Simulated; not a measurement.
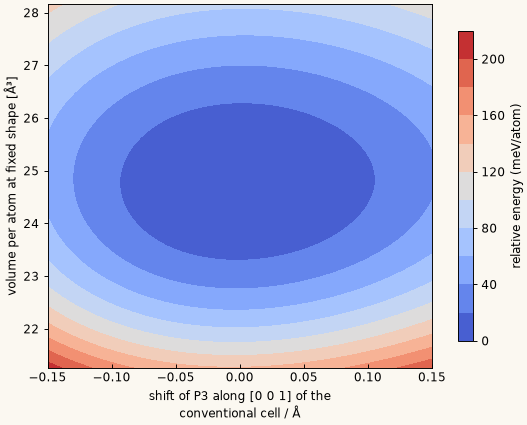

InP (P6_3mc, No. 186; 4 atoms in the cell). 
- The energy is mapped over a free internal coordinate and the cell.
- The first coordinate is: shift of P3 along [0 0 1] of the conventional cell, Cartesian (0 0 1), its symmetry partners moved as symmetry demands (measured in the relaxed cell); the second: volume per atom at fixed shape.
- Nothing is relaxed (all other coordinates fixed).
- The grid has 7 × 7 points.
- Points are written as (first, second).
- Energies are in meV/atom, from the lowest grid point.
- The band gap closes in part of the range.
- Method: DFT LDA, scalar-relativistic, plane waves, PAW. Settings: cutoff 420 eV, k-mesh 9×9×4 in the order of the run's cell vectors, gaussian smearing 0.05 eV, no spin polarisation.

Drawn: filled contours. Between grid points the surface is interpolated.

The lowest grid point is at (0.00 Å, 24.71 Å³). No other kind of well shows on this grid. The highest grid point, (−0.15 Å, 21.25 Å³), lies 211 meV/atom above the lowest. Round the minimum the two coordinates are nearly uncoupled.

The level of theory is changed to DFT PBE, scalar-relativistic, plane waves, PAW; with it change k-mesh 9×9×6 (before 9×9×4), the cell, relaxed at the new level (first cell vector 4.208 Å, before 4.111 Å); the new grid has 7 × 7 points, laid about the new relaxed structure.

### What will the new map look like?

The minimum (interpolated where it lies between grid points) moves from (0.00 Å, 24.71 Å³) to (0.00 Å, 26.46 Å³). The curvature at the minimum changes from about 16 to 14 eV/Å² along the first coordinate and from about 0.072 to 0.056 eV/(Å³)² along volume per atom at fixed shape (per cell).

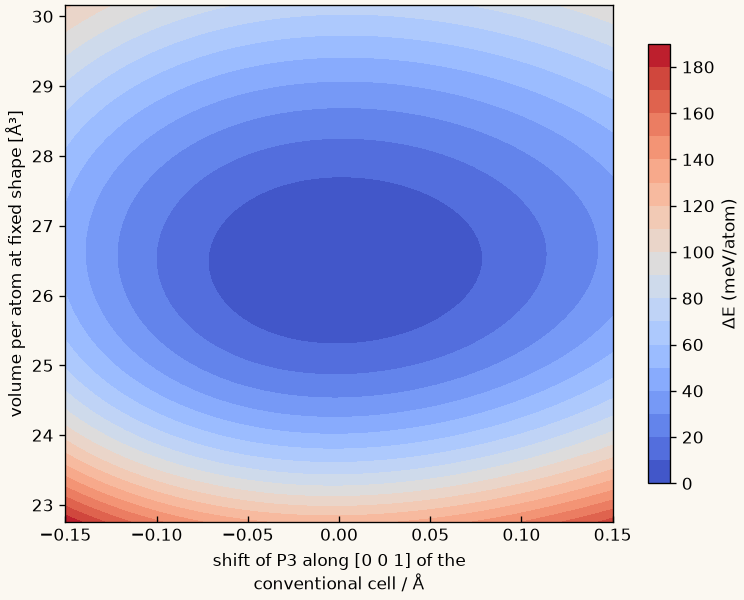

The map after the change, on a colour scale of its own. The picture shows filled contours. Between grid points the surface is interpolated.

PAW datasets: the set soft_1.

Cost: of two timed runs behind this (inputs of 4 atoms), the shorter took 6 min of wall time and the longer 17 min, on one thread of AMD EPYC 7R43 (Zen 3) or Arm Neoverse N1. Launch command: `dft run input.yaml --threads 1 --pin off --max-ram 2048MiB --backend cpu --events-out ev --progress --plain --runs-dir out`. The hosts were shared, so the times are rough. The program was a development build.
